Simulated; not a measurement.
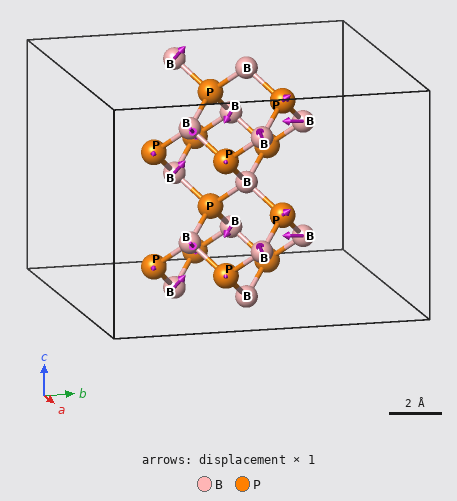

A relaxation of a wire of composition BP. The starting structure is drawn; purple arrows show the displacements (the part carried along by the change of the cell is left out), at their true length.

Style: ball-and-stick. Shown: the 2 repeat of the cell, with the vacuum cut short, slightly off an axis.

Case: wire along [0 0 1], 12 atoms a period.

All numbers below come from an electronic-structure code, DFT PBE, scalar-relativistic, plane waves, PAW. Settings: plane-wave cutoff 420 eV; k-point mesh 1 × 1 × 7; occupations gaussian; smearing width 0.05 eV; collinear spin; cell relaxed at fixed a, b, alpha, beta, gamma; force threshold 0.02 eV/Å; at most 45 steps.

Which element moves most?

Answer. Boron: up to 0.90 Å, against 0.48 Å for phosphorus.

Describe the change and its energy.

Answer. The largest moves relative to the centre of the atoms, 0.90 Å, are those of B atoms. By element the largest moves are B 0.90 Å, P 0.48 Å. Along the periodic axis the drawn cell goes c 9.097 → 9.063 Å (−0.4 %). Among the contacts that change: B–B 3.216 → 1.786 Å, B–B 3.216 → 2.047 Å, B–B 3.216 → 2.233 Å, B–P 1.969 → 2.102 Å. Bond angles that change, for instance: P–B–P 109.5° → 175.5°, B–P–B 109.5° → 57.9°, B–P–B 109.5° → 65.6°. Over 13 accepted moves (16 points after the start) the energy falls by 5.444 eV per cell of the calculation. Largest force component: 2.3 eV/Å at the start, 0.014 eV/Å at the end. The line search rejected the trial steps at points 6, 11 of the run, counted from 0. At 1 point the geometry stayed and the basis and grid were re-selected for the new cell (energy shift of 0.3 meV per cell of the calculation at most each time). The program noted that the starting moments weren't kept.

The PBE cell relaxation behind this (12 atoms in its input) took 2 min of wall time on 4 threads of AMD EPYC 9R45 (Zen 5), with a peak memory of 1.5 GiB. Command: `dft run input.yaml --threads 4 --pin off --max-ram 11264MiB --backend cpu --events-out ev --progress --plain --runs-dir out`. The host was shared, so the time is rough. The program was a development build.
